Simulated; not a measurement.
Run report: Cu₃SbS₄ (charge +10), single-point calculation (part 2 of 3)

Cu₃SbS₄ (I-42m, 8 atoms in the cell, total charge +10); DFT, r2SCAN, plane waves, PAW, spin-polarised; cutoff 500 eV, 5×5×5 k-mesh, Fermi–Dirac smearing, collinear spins. The structure derives from an entry of the Crystallography Open Database. Some settings of this run were made unusual or wrong on purpose.

Geometry of the input (Å; fractional positions):
```
-2.6763  2.6763  5.3526
2.6763  -2.6763  5.3526
2.6763  2.6763  -5.3526
Sb 0.0000  0.0000  0.0000
S  0.3750  0.3750  0.5000
S  0.6250  0.1250  -0.0000
S  0.8750  0.8750  0.5000
S  0.1250  0.6250  0.0000
Cu 0.7500  0.2500  0.5000
Cu 0.2500  0.7500  0.5000
Cu 0.5000  0.5000  0.0000
```

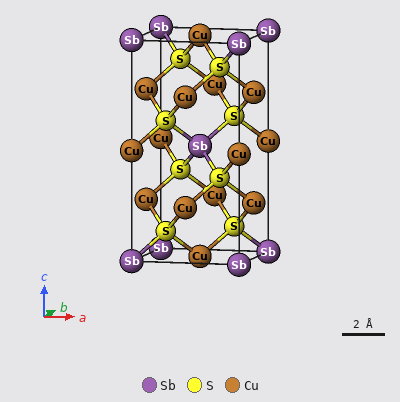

The input geometry (ball-and-stick view of the cell 2 times as large as that of the calculation, set on its symmetry axes, seen slightly off an axis).

### Output, continued
```
SCF iter   1: F=—  HF=-30265.464034 eV  |F-HF|=—  |Δ(HF+E_count)|=         —  Δρ=3.09e-1 (↑3.09e-1 ↓3.09e-1)  dr2=4.33e2  dr2_τ=5.37e-1  dr2_m=0.00e0  M=0.000 μB ∫|m|=0.000 μB  β_m=0.30  ethr=3.10e-3  ⟨swp⟩=8.1  Hψ=4345  notcnv=0  defer=7
preconditioner: auto → Kerker (q_TF=auto, 2.478 Å⁻¹)  [metal: Δε(μ)=0.020 eV  Ē_g=8.551 eV  σ=0.100 eV  W_gap=0.05  n_scr=36 (ndim 8)  ℏωp=14.1 eV  f_vac=0.003  D(μ)=4.22/eV (n_scr^D=30)]
spin=Collinear: Kerker preconditioning applied to the charge; magnetization (m = ρ↑ − ρ↓) channel mixes plain (no charge-response kernel on spin).
SCF iter   2: F=—  HF=-30145.823065 eV  |F-HF|=—  |Δ(HF+E_count)|=    1.20e2  Δρ=1.91e-1 (↑1.91e-1 ↓1.91e-1)  dr2=2.00e2  dr2_τ=3.53e-1  dr2_m=0.00e0  M=0.000 μB ∫|m|=0.000 μB  β_m=0.51  ethr=3.10e-3  ⟨swp⟩=4.5  Hψ=2838  notcnv=0  defer=18
SCF iter   3: F=—  HF=-30073.264356 eV  |F-HF|=—  |Δ(HF+E_count)|=    7.26e1  Δρ=5.63e-2 (↑5.63e-2 ↓5.63e-2)  dr2=9.09e0  dr2_τ=8.65e-2  dr2_m=0.00e0  M=0.000 μB ∫|m|=0.000 μB  β_m=0.55  ethr=3.10e-3  ⟨swp⟩=6.2  Hψ=2874  notcnv=0  defer=18
SCF iter   4: F=—  HF=-30083.082905 eV  |F-HF|=—  |Δ(HF+E_count)|=    9.82e0  Δρ=3.64e-2 (↑3.64e-2 ↓3.64e-2)  dr2=1.24e1  dr2_τ=9.98e-3  dr2_m=0.00e0  M=0.000 μB ∫|m|=0.000 μB  β_m=0.73  ethr=3.10e-3  ⟨swp⟩=4.0  Hψ=2620  notcnv=0  defer=18
SCF iter   5: F=—  HF=-30097.819632 eV  |F-HF|=—  |Δ(HF+E_count)|=    1.47e1  Δρ=2.44e-1 (↑2.44e-1 ↓2.44e-1)  dr2=3.16e2  dr2_τ=4.81e-1  dr2_m=0.00e0  M=0.000 μB ∫|m|=0.000 μB  β_m=0.47  ethr=3.10e-3  ⟨swp⟩=4.4  Hψ=2474  notcnv=0  defer=18  recentre
SCF iter   6: F=—  HF=-30111.053819 eV  |F-HF|=—  |Δ(HF+E_count)|=    1.32e1  Δρ=2.74e-1 (↑2.74e-1 ↓2.74e-1)  dr2=3.80e2  dr2_τ=6.06e-1  dr2_m=0.00e0  M=0.000 μB ∫|m|=0.000 μB  β_m=0.28  ethr=3.10e-3  ⟨swp⟩=7.7  Hψ=2227  notcnv=0  defer=6
SCF iter   7: F=—  HF=-30089.217533 eV  |F-HF|=—  |Δ(HF+E_count)|=    2.18e1  Δρ=9.08e-2 (↑9.08e-2 ↓9.08e-2)  dr2=3.90e1  dr2_τ=1.51e-1  dr2_m=0.00e0  M=0.000 μB ∫|m|=0.000 μB  β_m=0.44  ethr=3.10e-3  ⟨swp⟩=4.7  Hψ=2355  notcnv=0  defer=1
SCF iter   8: F=—  HF=-30087.562958 eV  |F-HF|=—  |Δ(HF+E_count)|=    1.65e0  Δρ=3.40e-2 (↑3.40e-2 ↓3.40e-2)  dr2=5.78e0  dr2_τ=1.06e-2  dr2_m=0.00e0  M=0.000 μB ∫|m|=0.000 μB  β_m=0.62  ethr=3.10e-3  ⟨swp⟩=3.3  Hψ=1957  notcnv=0  defer=18
SCF iter   9: F=—  HF=-30087.230732 eV  |F-HF|=—  |Δ(HF+E_count)|=   3.32e-1  Δρ=1.83e-2 (↑1.83e-2 ↓1.83e-2)  dr2=1.81e0  dr2_τ=2.07e-3  dr2_m=0.00e0  M=0.000 μB ∫|m|=0.000 μB  β_m=0.71  ethr=3.10e-3  ⟨swp⟩=2.0  Hψ=1203  notcnv=0  defer=18
SCF iter  10: F=—  HF=-30080.249743 eV  |F-HF|=—  |Δ(HF+E_count)|=    6.98e0  Δρ=1.52e-1 (↑8.68e-2 ↓1.52e-1)  dr2=9.00e0  dr2_τ=1.94e-1  dr2_m=1.92e1  M=9.732 μB ∫|m|=9.736 μB  ethr=2.10e-3  ⟨swp⟩=2.1  Hψ=1041  notcnv=0  defer=18
Mixer restart at iter 10: flushing history
SCF iter  11: F=—  HF=-30086.193769 eV  |F-HF|=—  |Δ(HF+E_count)|=         —  Δρ=5.10e-2 (↑5.10e-2 ↓2.98e-2)  dr2=7.44e0  dr2_τ=3.09e-2  dr2_m=4.99e-1  M=6.924 μB ∫|m|=6.939 μB  β_m=0.71  ethr=2.10e-3  ⟨swp⟩=4.9  Hψ=4471  notcnv=0  defer=39
SCF iter  12: F=—  HF=-30092.544754 eV  |F-HF|=—  |Δ(HF+E_count)|=    6.35e0  Δρ=1.77e-1 (↑2.92e-2 ↓1.77e-1)  dr2=3.99e1  dr2_τ=1.34e-1  dr2_m=9.49e0  M=3.494 μB ∫|m|=3.528 μB  β_m=0.25  ethr=2.10e-3  ⟨swp⟩=4.3  Hψ=5026  notcnv=0  defer=33  recentre
SCF iter  13: F=—  HF=-30086.093255 eV  |F-HF|=—  |Δ(HF+E_count)|=    6.45e0  Δρ=4.16e-2 (↑4.16e-2 ↓1.59e-2)  dr2=1.64e0  dr2_τ=6.55e-3  dr2_m=9.50e-1  M=6.000 μB ∫|m|=6.019 μB  β_m=0.22  ethr=2.10e-3  ⟨swp⟩=3.6  Hψ=4759  notcnv=0  defer=36
SCF iter  14: F=—  HF=-30086.306200 eV  |F-HF|=—  |Δ(HF+E_count)|=   2.13e-1  Δρ=4.89e-2 (↑2.88e-2 ↓4.89e-2)  dr2=9.94e-1  dr2_τ=1.30e-2  dr2_m=1.98e0  M=4.955 μB ∫|m|=4.977 μB  β_m=0.52  ethr=1.90e-3  ⟨swp⟩=2.0  Hψ=2999  notcnv=0  defer=36
SCF iter  15: F=—  HF=-30087.333219 eV  |F-HF|=—  |Δ(HF+E_count)|=    1.03e0  Δρ=6.65e-2 (↑1.63e-2 ↓6.65e-2)  dr2=5.13e0  dr2_τ=1.45e-2  dr2_m=1.59e0  M=3.777 μB ∫|m|=3.800 μB  β_m=0.45  ethr=1.16e-3  ⟨swp⟩=2.3  Hψ=3466  notcnv=0  defer=36
SCF iter  16: F=—  HF=-30087.282399 eV  |F-HF|=—  |Δ(HF+E_count)|=   5.08e-2  Δρ=4.95e-2 (↑3.27e-2 ↓4.95e-2)  dr2=9.43e0  dr2_τ=1.54e-2  dr2_m=1.47e-1  M=3.472 μB ∫|m|=3.493 μB  β_m=0.85  ethr=1.16e-3  ⟨swp⟩=3.5  Hψ=4098  notcnv=0  defer=36
SCF iter  17: F=—  HF=-30087.710707 eV  |F-HF|=—  |Δ(HF+E_count)|=   4.28e-1  Δρ=5.87e-2 (↑4.62e-2 ↓5.87e-2)  dr2=1.55e1  dr2_τ=2.81e-2  dr2_m=8.13e-2  M=2.200 μB ∫|m|=2.214 μB  β_m=0.16  ethr=1.16e-3  ⟨swp⟩=2.0  Hψ=2344  notcnv=0  defer=36
SCF iter  18: F=—  HF=-30087.312743 eV  |F-HF|=—  |Δ(HF+E_count)|=   3.98e-1  Δρ=3.41e-2 (↑2.41e-2 ↓3.41e-2)  dr2=4.48e0  dr2_τ=1.14e-2  dr2_m=4.86e-2  M=1.432 μB ∫|m|=1.485 μB  β_m=0.32  ethr=1.16e-3  ⟨swp⟩=2.1  Hψ=2399  notcnv=0  defer=36
SCF iter  19: F=—  HF=-30088.802566 eV  |F-HF|=—  |Δ(HF+E_count)|=    1.49e0  Δρ=1.03e-1 (↑1.03e-1 ↓5.89e-2)  dr2=3.53e1  dr2_τ=7.09e-2  dr2_m=8.96e-1  M=-2.131 μB ∫|m|=2.705 μB  β_m=0.39  ethr=1.16e-3  ⟨swp⟩=2.8  Hψ=3212  notcnv=0  defer=36  recentre
SCF iter  20: F=—  HF=-30087.185887 eV  |F-HF|=—  |Δ(HF+E_count)|=    1.62e0  Δρ=2.38e-2 (↑1.64e-2 ↓2.38e-2)  dr2=2.25e0  dr2_τ=4.66e-3  dr2_m=5.50e-2  M=-0.760 μB ∫|m|=1.087 μB  β_m=0.42  ethr=1.16e-3  ⟨swp⟩=2.9  Hψ=3194  notcnv=0  defer=36
SCF iter  21: F=—  HF=-30086.966747 eV  |F-HF|=—  |Δ(HF+E_count)|=   2.19e-1  Δρ=2.66e-2 (↑6.95e-3 ↓2.66e-2)  dr2=1.56e0  dr2_τ=3.39e-3  dr2_m=1.95e-1  M=-2.380 μB ∫|m|=2.425 μB  β_m=0.48  ethr=1.16e-3  ⟨swp⟩=2.0  Hψ=2396  notcnv=0  defer=36
SCF iter  22: F=—  HF=-30087.125958 eV  |F-HF|=—  |Δ(HF+E_count)|=   1.59e-1  Δρ=2.26e-2 (↑2.26e-2 ↓3.45e-3)  dr2=6.25e-1  dr2_τ=2.44e-3  dr2_m=1.85e-1  M=-0.397 μB ∫|m|=0.865 μB  β_m=0.74  ethr=1.16e-3  ⟨swp⟩=2.9  Hψ=2903  notcnv=0  defer=36
SCF iter  23: F=—  HF=-30087.117568 eV  |F-HF|=—  |Δ(HF+E_count)|=   8.39e-3  Δρ=8.02e-3 (↑8.02e-3 ↓3.64e-3)  dr2=1.57e-1  dr2_τ=4.87e-4  dr2_m=1.54e-2  M=0.236 μB ∫|m|=0.736 μB  β_m=0.87  ethr=7.27e-4  ⟨swp⟩=2.1  Hψ=2397  notcnv=0  defer=36
SCF iter  24: F=—  HF=-30087.128208 eV  |F-HF|=—  |Δ(HF+E_count)|=   1.06e-2  Δρ=6.84e-3 (↑6.84e-3 ↓1.56e-3)  dr2=9.01e-2  dr2_τ=2.74e-4  dr2_m=1.05e-2  M=0.049 μB ∫|m|=0.625 μB  β_m=0.92  ethr=1.82e-4  ⟨swp⟩=1.0  Hψ=1872  notcnv=0  defer=36
SCF iter  25: F=—  HF=-30087.107842 eV  |F-HF|=—  |Δ(HF+E_count)|=   2.04e-2  Δρ=6.48e-3 (↑4.32e-3 ↓6.48e-3)  dr2=1.48e-2  dr2_τ=1.73e-4  dr2_m=3.86e-2  M=-0.692 μB ∫|m|=0.821 μB  β_m=0.85  ethr=1.05e-4  ⟨swp⟩=2.0  Hψ=2807  notcnv=0  defer=36
SCF iter  26: F=—  HF=-30087.128543 eV  |F-HF|=—  |Δ(HF+E_count)|=   2.07e-2  Δρ=3.33e-3 (↑9.69e-4 ↓3.33e-3)  dr2=1.75e-2  dr2_τ=5.08e-5  dr2_m=2.82e-3  M=-0.136 μB ∫|m|=0.563 μB  β_m=0.93  ethr=1.72e-5  ⟨swp⟩=2.0  Hψ=3347  notcnv=0  defer=36
SCF iter  27: F=—  HF=-30087.133699 eV  |F-HF|=—  |Δ(HF+E_count)|=   5.16e-3  Δρ=3.53e-3 (↑3.53e-3 ↓3.19e-3)  dr2=5.70e-2  dr2_τ=6.06e-5  dr2_m=9.03e-4  M=-0.038 μB ∫|m|=0.407 μB  β_m=0.65  ethr=1.72e-5  ⟨swp⟩=2.0  Hψ=2651  notcnv=0  defer=36  recentre
SCF iter  28: F=—  HF=-30087.132289 eV  |F-HF|=—  |Δ(HF+E_count)|=   1.41e-3  Δρ=1.91e-3 (↑1.19e-3 ↓1.91e-3)  dr2=1.25e-2  dr2_τ=1.38e-5  dr2_m=2.56e-4  M=-0.035 μB ∫|m|=0.341 μB  β_m=0.62  ethr=1.72e-5  ⟨swp⟩=2.0  Hψ=2474  notcnv=0  defer=36
SCF iter  29: F=—  HF=-30087.132420 eV  |F-HF|=—  |Δ(HF+E_count)|=   1.31e-4  Δρ=7.36e-4 (↑3.02e-4 ↓7.36e-4)  dr2=1.31e-3  dr2_τ=2.95e-6  dr2_m=1.17e-4  M=-0.071 μB ∫|m|=0.274 μB  β_m=0.81  ethr=1.46e-5  ⟨swp⟩=1.0  Hψ=1875  notcnv=0  defer=36
SCF iter  30: F=—  HF=-30087.132504 eV  |F-HF|=—  |Δ(HF+E_count)|=   8.39e-5  Δρ=5.31e-4 (↑5.31e-4 ↓2.02e-4)  dr2=5.95e-4  dr2_τ=1.02e-6  dr2_m=6.62e-5  M=-0.087 μB ∫|m|=0.266 μB  β_m=0.91  ethr=1.52e-6  ⟨swp⟩=1.8  Hψ=2102  notcnv=0  defer=36
SCF iter  31: F=—  HF=-30087.132949 eV  |F-HF|=—  |Δ(HF+E_count)|=   4.45e-4  Δρ=1.14e-3 (↑1.14e-3 ↓9.55e-4)  dr2=5.69e-3  dr2_τ=7.40e-6  dr2_m=2.79e-5  M=-0.084 μB ∫|m|=0.207 μB  β_m=0.35  ethr=6.91e-7  ⟨swp⟩=2.0  Hψ=3136  notcnv=0  defer=36  recentre
SCF iter  32: F=—  HF=-30087.132732 eV  |F-HF|=—  |Δ(HF+E_count)|=   2.17e-4  Δρ=4.67e-4 (↑1.43e-4 ↓4.67e-4)  dr2=4.59e-4  dr2_τ=7.42e-7  dr2_m=4.34e-5  M=-0.047 μB ∫|m|=0.158 μB  β_m=0.27  ethr=6.91e-7  ⟨swp⟩=2.0  Hψ=3412  notcnv=0  defer=36
SCF iter  33: F=—  HF=-30087.132791 eV  |F-HF|=—  |Δ(HF+E_count)|=   5.88e-5  Δρ=3.36e-4 (↑1.01e-4 ↓3.36e-4)  dr2=2.51e-4  dr2_τ=5.89e-7  dr2_m=2.23e-5  M=-0.036 μB ∫|m|=0.115 μB  β_m=0.66  ethr=5.34e-7  ⟨swp⟩=2.2  Hψ=2614  notcnv=0  defer=36
SCF iter  34: F=—  HF=-30087.132863 eV  |F-HF|=—  |Δ(HF+E_count)|=   7.20e-5  Δρ=1.99e-4 (↑1.99e-4 ↓1.68e-4)  dr2=1.73e-4  dr2_τ=1.59e-7  dr2_m=2.15e-6  M=0.004 μB ∫|m|=0.005 μB  β_m=0.77  ethr=2.92e-7  ⟨swp⟩=2.0  Hψ=3427  notcnv=0  defer=36
Mixer restart at iter 34: flushing history
SCF iter  35: F=—  HF=-30087.132856 eV  |F-HF|=—  |Δ(HF+E_count)|=         —  Δρ=1.70e-4 (↑1.70e-4 ↓1.70e-4)  dr2=1.56e-4  dr2_τ=2.18e-7  dr2_m=0.00e0  M=0.000 μB ∫|m|=0.000 μB  β_m=0.77  ethr=2.01e-7  ⟨swp⟩=6.2  Hψ=2000  notcnv=0  defer=15
SCF iter  36: F=—  HF=-30087.133189 eV  |F-HF|=—  |Δ(HF+E_count)|=   3.33e-4  Δρ=1.14e-3 (↑1.14e-3 ↓1.14e-3)  dr2=6.84e-3  dr2_τ=5.81e-6  dr2_m=0.00e0  M=0.000 μB ∫|m|=0.000 μB  β_m=0.43  ethr=1.82e-7  ⟨swp⟩=2.0  Hψ=1885  notcnv=0  defer=15  recentre
SCF iter  37: F=—  HF=-30087.132856 eV  |F-HF|=—  |Δ(HF+E_count)|=   3.33e-4  Δρ=1.16e-4 (↑1.16e-4 ↓1.16e-4)  dr2=7.46e-5  dr2_τ=1.23e-7  dr2_m=0.00e0  M=0.000 μB ∫|m|=0.000 μB  β_m=0.30  ethr=1.82e-7  ⟨swp⟩=2.0  Hψ=1723  notcnv=0  defer=15
SCF iter  38: F=—  HF=-30087.132817 eV  |F-HF|=—  |Δ(HF+E_count)|=   3.90e-5  Δρ=3.37e-5 (↑3.37e-5 ↓3.37e-5)  dr2=7.09e-6  dr2_τ=1.48e-8  dr2_m=0.00e0  M=0.000 μB ∫|m|=0.000 μB  β_m=0.35  ethr=8.68e-8  ⟨swp⟩=1.0  Hψ=936  notcnv=0  defer=15
SCF iter  39: F=—  HF=-30087.132817 eV  |F-HF|=—  |Δ(HF+E_count)|=   4.02e-8  Δρ=1.09e-5 (↑1.09e-5 ↓1.09e-5)  dr2=8.79e-7  dr2_τ=1.14e-9  dr2_m=0.00e0  M=0.000 μB ∫|m|=0.000 μB  β_m=0.61  ethr=8.25e-9  ⟨swp⟩=1.0  Hψ=936  notcnv=0  defer=15
SCF iter  40: F=—  HF=-30087.132817 eV  |F-HF|=—  |Δ(HF+E_count)|=   1.01e-7  Δρ=1.52e-5 (↑1.52e-5 ↓1.52e-5)  dr2=1.33e-6  dr2_τ=1.19e-9  dr2_m=0.00e0  M=0.000 μB ∫|m|=0.000 μB  β_m=0.55  ethr=1.02e-9  ⟨swp⟩=1.0  Hψ=936  notcnv=0  defer=15
SCF iter  41: F=-30087.132817 eV  HF=-30087.132817 eV  |F-HF|=1.10e-8  |Δ(HF+E_count)|=   4.98e-8  Δρ=2.51e-6 (↑2.51e-6 ↓2.51e-6)  dr2=3.48e-8  dr2_τ=3.60e-11  dr2_m=0.00e0  M=0.000 μB ∫|m|=0.000 μB  ethr=1.16e-10  ⟨swp⟩=9.1  Hψ=3530  notcnv=0
SCF 1 converged in 41 iterations: F = -30087.132817 eV  dr2 = 3.48e-8
  greatest PAW one-centre occupation: 1.000 electrons in one spin orbital (limit 2), on the Cu atom at site 6 (counted from 0), in its partial waves of l = 0
```

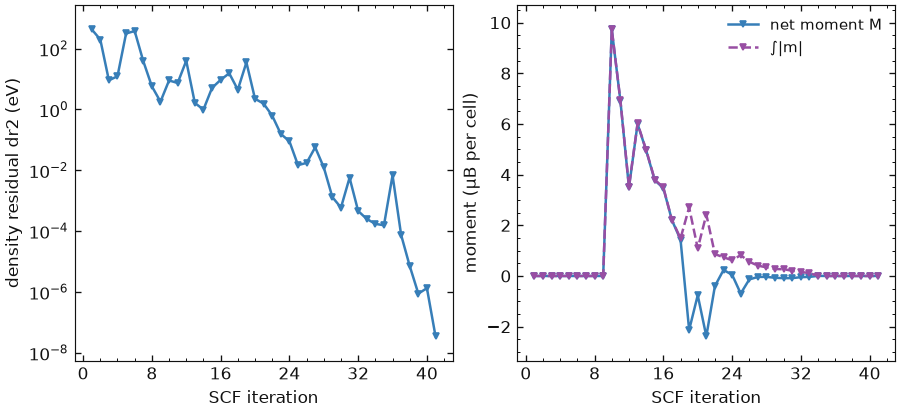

Convergence of the self-consistent field: density residual dr2 and magnetic moment against the SCF iteration. The residual falls unevenly and jumps up by a factor of two or more 8 times on the way down. The net moment starts and ends at 0.0 μB per cell, with excursions between −2.4 and 9.7 on the way, and ∫|m| falls to zero.

Cost: the run behind this (8 atoms in its input) took 1.7 min of wall time on one thread of Intel Xeon Platinum 8375C (Ice Lake), with a peak memory of 1 GiB. Launch command: `dft run input.yaml --threads 1 --pin off --max-ram 2560MiB --backend cpu --events-out ev --progress --plain --runs-dir out`. The host was shared, and the program was a development build.
